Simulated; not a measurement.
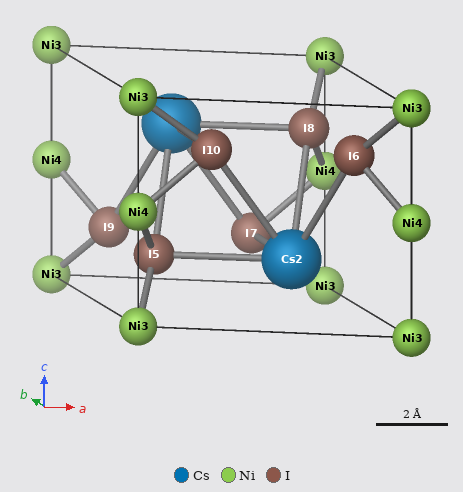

**Figure 1.** The input geometry (ball-and-stick view of the cell of the calculation, seen slightly off an axis; atoms are numbered from 1 in the order of the input). An atom can appear more than once, as a periodic image.

## Single-point calculation, with input and output: CsNiI3 (part 1 of 2)

The run: single-point calculation of CsNiI3 (P6₃/mmc, 10 atoms in the cell). Method and program: DFT PBE, scalar-relativistic, plane waves, PAW, spin-polarised.

The structure derives from an entry of the Crystallography Open Database. It belongs to a series of runs on one base structure; here: from atoms, default search. Figures and captions count atoms from 1; the log counts them from 0 in places.

### Output
```
Engine: dft, aarch64-unknown-linux-gnu
Pseudopotentials: kind: paw
Pseudopotential: Cs, paw, valence charge 9, recommended cutoff 420 eV (normal), Cs.paw
Pseudopotential: Ni, paw, valence charge 18, recommended cutoff 420 eV (normal), Ni.paw
Pseudopotential: I, paw, valence charge 17, recommended cutoff 420 eV (normal), I.paw
Functional definition: PBE
  parameter kappa = 0.804
  parameter beta = 0.06672455060314922
  exchange = pbe_x(kappa = kappa, mu = beta*pi^2/3)
  correlation = pbe_c(beta = beta)
Crystal: 10 atoms, lattice volume = 364.114 Å³
Basis set: ecut = 420 eV, 7109 PW (Γ), exchange–correlation on 108×108×90 points (8 copies of the dense FFT grid, shifted against one another)
Bands: 96, of which v1, the nominal top of the filled ones, is band 78 counted from 1 (77 counted from 0)
Symmetry: 12 space group operations
Space group: P-3m1 (ITA 164), of the structure as read, at distance tolerance 7.1e-5 Å
Magnetic group: BNS 194.269 (UNI 1499), of the structure as read, at distance tolerance 7.1e-5 Å
k-points: 7 of 27
Non-local potential: Cs, projectors of the file, l = 0: 3, l = 1: 2, l = 2: 2, l = 3: 2
Non-local potential: Ni, projectors of the file, l = 0: 3, l = 1: 2, l = 2: 3, l = 3: 1
Non-local potential: I, projectors of the file, l = 0: 2, l = 1: 2, l = 2: 2, l = 3: 2
PAW form: soft (Blöchl's): semilocal exchange-correlation on the pseudo side does not see the compensation charge
PAW one-centre angular grid: Cs, 194 points (default); XC on 64 Gauss nodes
PAW one-centre angular grid: Ni, 590 points (default); XC on 64 Gauss nodes
PAW one-centre angular grid: I, 590 points (default); XC on 64 Gauss nodes
Initial density: superposition of atomic densities (chi_scale 0.1, normalization cell, long waves kept (reshape's long-wave potential 0.01 eV rms))
Starting moments: Σ|m| = 4 μB on 2 of 10 sites
Starting magnetic order: altermagnet, g-wave, bulk spin-momentum locking; spin-degenerate planes through Γ normal to [0 0 1], [1 -1 0], [1 2 0], [2 1 0] of the run's lattice
Initial wavefunctions: pseudopotential atomic-orbital guess
Functional: x = pbe(κ = 0.804, μ = 0.2195149727645171), c = pbe(β = 0.06672455060314922)
SCF iter   1: F=—  HF=-68105.553172 eV  |F-HF|=—  |Δ(HF+E_count)|=         —  Δρ=6.56e-2 (↑6.56e-2 ↓6.56e-2)  dr2=3.41e1  dr2_m=5.66e0  M=-0.000 μB ∫|m|=2.105 μB  β_m=0.30  ethr=3.10e-3  ⟨swp⟩=7.4  Hψ=5513  notcnv=0  defer=52
Mixer restart at iter 1: flushing history
preconditioner: auto → Kerker (q_TF=auto, 2.369 Å⁻¹)  [metal: Δε(μ)=0.002 eV  Ē_g=8.904 eV  σ=0.050 eV  W_gap=0.03  n_scr=70 (ndim 8)  ℏωp=17.0 eV  f_vac=0.042  D(μ)=22.01/eV (n_scr^D=228)]
spin=Collinear: Kerker preconditioning applied to the charge; magnetization (m = ρ↑ − ρ↓) channel mixes plain (no charge-response kernel on spin).
SCF iter   2: F=—  HF=-68106.675135 eV  |F-HF|=—  |Δ(HF+E_count)|=    1.12e0  Δρ=1.90e-2 (↑1.90e-2 ↓1.90e-2)  dr2=4.50e0  dr2_m=5.94e-1  M=0.000 μB ∫|m|=3.273 μB  β_m=0.33  ethr=3.10e-3  ⟨swp⟩=4.9  Hψ=2892  notcnv=0  defer=168
preconditioner: auto → Resta (q_TF=auto, 2.369 Å⁻¹)  ε∞=4.5  [insulator: Δε(μ)=0.518 eV  Ē_g=9.020 eV  σ=0.050 eV  W_gap=1.00  n_scr=70 (ndim 8)  ℏωp=17.0 eV  f_vac=0.044  D(μ)=0.00/eV (n_scr^D=0)  ε∞_Penn≈4.5]
spin=Collinear: Resta preconditioning applied to the charge; magnetization (m = ρ↑ − ρ↓) channel mixes plain (no charge-response kernel on spin).
SCF iter   3: F=—  HF=-68105.767289 eV  |F-HF|=—  |Δ(HF+E_count)|=   9.08e-1  Δρ=1.42e-2 (↑1.42e-2 ↓1.42e-2)  dr2=2.82e0  dr2_m=3.11e-1  M=0.000 μB ∫|m|=3.278 μB  β_m=0.50  ethr=2.88e-3  ⟨swp⟩=2.4  Hψ=1644  notcnv=0  defer=186
SCF iter   4: F=—  HF=-68105.220330 eV  |F-HF|=—  |Δ(HF+E_count)|=   5.47e-1  Δρ=5.10e-3 (↑5.09e-3 ↓5.10e-3)  dr2=3.27e-1  dr2_m=6.96e-3  M=0.000 μB ∫|m|=3.519 μB  β_m=0.69  ethr=1.81e-3  ⟨swp⟩=3.4  Hψ=2167  notcnv=0  defer=188
SCF iter   5: F=—  HF=-68105.187599 eV  |F-HF|=—  |Δ(HF+E_count)|=   3.27e-2  Δρ=2.52e-3 (↑2.52e-3 ↓2.47e-3)  dr2=5.33e-2  dr2_m=1.28e-2  M=0.000 μB ∫|m|=3.534 μB  β_m=0.74  ethr=2.09e-4  ⟨swp⟩=2.3  Hψ=1882  notcnv=0  defer=188
SCF iter   6: F=—  HF=-68105.184149 eV  |F-HF|=—  |Δ(HF+E_count)|=   3.45e-3  Δρ=1.19e-3 (↑1.04e-3 ↓1.19e-3)  dr2=3.76e-3  dr2_m=3.59e-3  M=0.000 μB ∫|m|=3.546 μB  β_m=0.87  ethr=3.41e-5  ⟨swp⟩=2.1  Hψ=1970  notcnv=0  defer=188
SCF iter   7: F=—  HF=-68105.185841 eV  |F-HF|=—  |Δ(HF+E_count)|=   1.69e-3  Δρ=8.05e-4 (↑7.53e-4 ↓8.05e-4)  dr2=6.22e-3  dr2_m=8.37e-5  M=0.000 μB ∫|m|=3.539 μB  β_m=0.91  ethr=2.41e-6  ⟨swp⟩=2.0  Hψ=2653  notcnv=0  defer=188
SCF iter   8: F=—  HF=-68105.186514 eV  |F-HF|=—  |Δ(HF+E_count)|=   6.73e-4  Δρ=8.69e-4 (↑8.69e-4 ↓8.06e-4)  dr2=6.63e-3  dr2_m=1.41e-4  M=0.000 μB ∫|m|=3.545 μB  β_m=0.62  ethr=2.41e-6  ⟨swp⟩=2.0  Hψ=2457  notcnv=0  defer=188
SCF iter   9: F=—  HF=-68105.185417 eV  |F-HF|=—  |Δ(HF+E_count)|=   1.10e-3  Δρ=7.15e-5 (↑7.15e-5 ↓4.90e-5)  dr2=2.77e-5  dr2_m=6.05e-6  M=0.000 μB ∫|m|=3.549 μB  β_m=0.69  ethr=2.41e-6  ⟨swp⟩=2.0  Hψ=2457  notcnv=0  defer=188
SCF iter  10: F=—  HF=-68105.185472 eV  |F-HF|=—  |Δ(HF+E_count)|=   5.54e-5  Δρ=4.89e-5 (↑4.04e-5 ↓4.89e-5)  dr2=1.46e-5  dr2_m=2.51e-6  M=0.000 μB ∫|m|=3.551 μB  β_m=0.85  ethr=1.78e-8  ⟨swp⟩=2.0  Hψ=1792  notcnv=0  defer=188
SCF iter  11: F=—  HF=-68105.185481 eV  |F-HF|=—  |Δ(HF+E_count)|=   9.37e-6  Δρ=1.60e-5 (↑1.60e-5 ↓1.17e-5)  dr2=1.86e-6  dr2_m=7.91e-8  M=0.000 μB ∫|m|=3.551 μB  β_m=0.84  ethr=9.38e-9  ⟨swp⟩=2.0  Hψ=1730  notcnv=0  defer=188
SCF iter  12: F=—  HF=-68105.185482 eV  |F-HF|=—  |Δ(HF+E_count)|=   1.17e-7  Δρ=9.10e-6 (↑9.10e-6 ↓8.35e-6)  dr2=7.44e-7  dr2_m=3.25e-8  M=0.000 μB ∫|m|=3.551 μB  β_m=0.76  ethr=1.19e-9  ⟨swp⟩=2.0  Hψ=2429  notcnv=0  defer=188
SCF iter  13: F=—  HF=-68105.185482 eV  |F-HF|=—  |Δ(HF+E_count)|=   5.98e-9  Δρ=4.96e-6 (↑4.96e-6 ↓3.60e-6)  dr2=1.92e-7  dr2_m=1.06e-8  M=0.000 μB ∫|m|=3.551 μB  β_m=0.88  ethr=4.77e-10  ⟨swp⟩=2.0  Hψ=1526  notcnv=0  defer=188
SCF iter  14: F=—  HF=-68105.185482 eV  |F-HF|=—  |Δ(HF+E_count)|=   2.38e-8  Δρ=4.48e-7 (↑3.36e-7 ↓4.48e-7)  dr2=2.32e-9  dr2_m=1.18e-10  M=0.000 μB ∫|m|=3.551 μB  β_m=0.90  ethr=1.23e-10  ⟨swp⟩=2.0  Hψ=1692  notcnv=0  defer=188
SCF iter  15: F=-68105.185482 eV  HF=-68105.185482 eV  |F-HF|=2.78e-9  |Δ(HF+E_count)|=   3.43e-9  Δρ=6.26e-7 (↑6.26e-7 ↓4.86e-7)  dr2=3.18e-9  dr2_m=2.30e-10  M=0.000 μB ∫|m|=3.551 μB  ethr=1.49e-12  ⟨swp⟩=17.6  Hψ=11950  notcnv=0
SCF 1 converged in 15 iterations: F = -68105.185482 eV  dr2 = 3.18e-9
  greatest PAW one-centre occupation: 1.002 electrons in one spin orbital (limit 2), on the Ni atom at site 3 (counted from 0), in its partial waves of l = 1
```

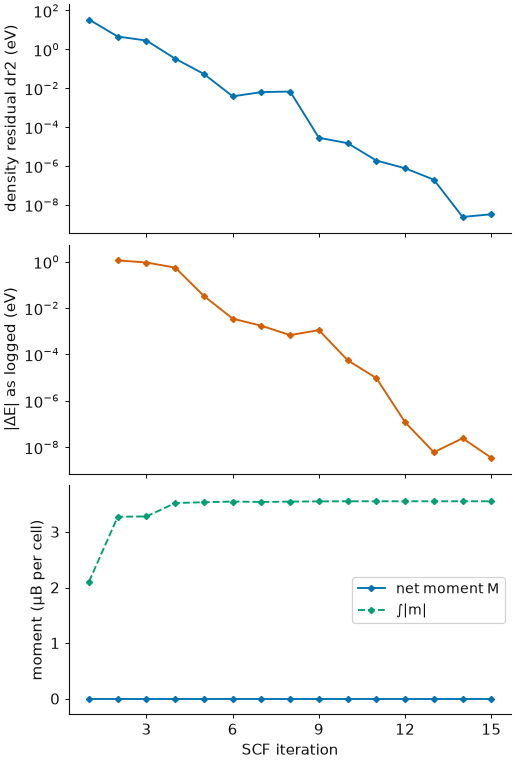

**Figure 2.** Convergence of the self-consistent field: density residual dr2, size of the energy change and magnetic moment against the SCF iteration. The residual falls almost steadily, with no more than small rises. The net moment stays at 0.0 μB per cell.

```
SCF converged after 15 iterations
Magnetization: 0.0000 μB (78.0000 up, 78.0000 down)
Absolute magnetization: 3.5420 μB (∫|ρ↑−ρ↓|, with the PAW one-centre terms)
Spin contamination: 1.8748 ħ² per cell (⟨S²⟩ above its minimum at these occupations)
Per-site moments (μB) at R_I (Å): [(2.77767696481073e-8, 1.639556851872322), (2.7776770064842315e-8, 1.639556851872322), (1.2432640427825354, 1.1363259625613418), (-1.2432752615373581, 1.1363259625613418), (1.1401494104936573e-6, 1.1363259625613418), (1.1401494106554804e-6, 1.1363259625613422), (1.1401494106045522e-6, 1.1363259625613418), (1.1401494103815335e-6, 1.1363259625613418), (1.1401494105334895e-6, 1.1363259625613422), (1.1401494107355837e-6, 1.1363259625613418)]
Free energy (F): -68105.185482 eV
Harris-Foulkes:  -68105.185482 eV  (|F-HF|=2.78e-9)
Internal energy: -68105.185482 eV  (E = F + TS)
E sigma→0 (E₀):  -68105.185482 eV
Fermi energy:    6.587342 eV
--- Per-component energies (eV) ---
  E_band       = -3272.806475
  E_kinetic    = 1978.453339
  E_local      = -27318.892498  (includes V_loc(G=0)·N_el)
  E_nonlocal   = 805.503293
  E_hartree    = 13057.868740
  E_xc         = -1282.740549
  E_vxc        = -1237.989354  (∫ρ·V_xc dr)
  E_paw        = -42304.569469  (= ΣΔE_a)
  E_vpaw       = -3615.620669  (= ΣTr[D̂ρ^β])
  E_aug_tail   = 0.000927  (compensation charges beyond the density's cutoff)
  E_ewald      = -13040.809264
  E_smearing   = -0.000000  (= −TS)
  E_closure    = 0.000000  (closes the sum)
  Σ components = -68105.185482   (vs F -68105.185482, Δ=0.00e0)
--- Forces (eV/Å), atoms counted from 1 ---
  atom   1  Cs    -0.00000000    -0.00000000     0.00000339
  atom   2  Cs     0.00000000     0.00000000    -0.00000339
  atom   3  Ni     0.00000000     0.00000000     0.00000000
  atom   4  Ni     0.00000000     0.00000000     0.00000000
  atom   5  I     -0.00000000    -0.06258437     0.00000494
  atom   6  I      0.05419965    -0.03129218    -0.00000494
  atom   7  I      0.05419965     0.03129218     0.00000494
  atom   8  I      0.00000000     0.06258437    -0.00000494
  atom   9  I     -0.05419965     0.03129218     0.00000494
  atom  10  I     -0.05419965    -0.03129218    -0.00000494
  max |Σ_I F_I| component: 3.47e-17 eV/Å
--- Stress (GPa, compression-positive) ---
        0.982542      -0.000000      -0.000000
       -0.000000       0.982542      -0.000000
       -0.000000      -0.000000       1.010335
  P = ⅓ Tr σ = 0.9918 GPa (9.918 kbar)
--- Band table (eV; the first three rows and the last of 14) ---
  k-point 0 ↑: bands = ["-97.4431", "-95.8942", "-57.8782", "-57.8147", "-57.8147", "-56.3616", "-56.3070", "-56.3070", "-38.0560", "-38.0552", "-38.0542", "-38.0542", "-38.0540", "-38.0540", "-38.0514", "-38.0504", "-38.0504", "-38.0504", "-38.0501", "-38.0501", "-37.9918", "-37.9918", "-37.9917", "-37.9917", "-37.9901", "-37.9899", "-37.9486", "-37.9485", "-37.9485", "-37.9477", "-37.9477", "-37.9471", "-37.9396", "-37.9395", "-37.9393", "-37.9393", "-37.9392", "-37.9392", "-14.6646", "-14.6586", "-6.4168", "-5.6938", "-5.6363", "-5.6363", "-5.3549", "-5.3549", "-1.6118", "-1.5857", "-1.5857", "-1.5262", "-1.5053", "-1.5053", "1.4148", "2.0114", "2.5260", "2.9890", "2.9890", "3.5281", "3.5281", "3.5352", "3.5352", "3.7967", "3.7967", "4.4085", "4.4085", "4.5048", "4.8108", "4.8108", "5.0668", "5.4459", "5.5310", "5.5310", "5.5737", "5.6267", "5.6267", "5.9645", "6.1162", "6.1162", "7.3694", "7.3694", "9.2589", "9.6622", "10.4811", "10.6465", "10.8058", "10.8058", "10.9654", "11.3942", "11.3942", "11.6978", "11.6978", "12.6382", "12.6382", "13.4840", "13.5747", "13.5747"]
```

The run behind this (10 atoms in its input) needed 7.9 s of wall time on 8 threads of Arm Neoverse V2, with a peak memory of 1.6 GiB. Command: `dft run input.yaml --threads 8 --pin off --max-ram 12288MiB --backend cpu --events-out ev --progress --plain --runs-dir out`. The host was shared, so the time is rough. The program was a development build.
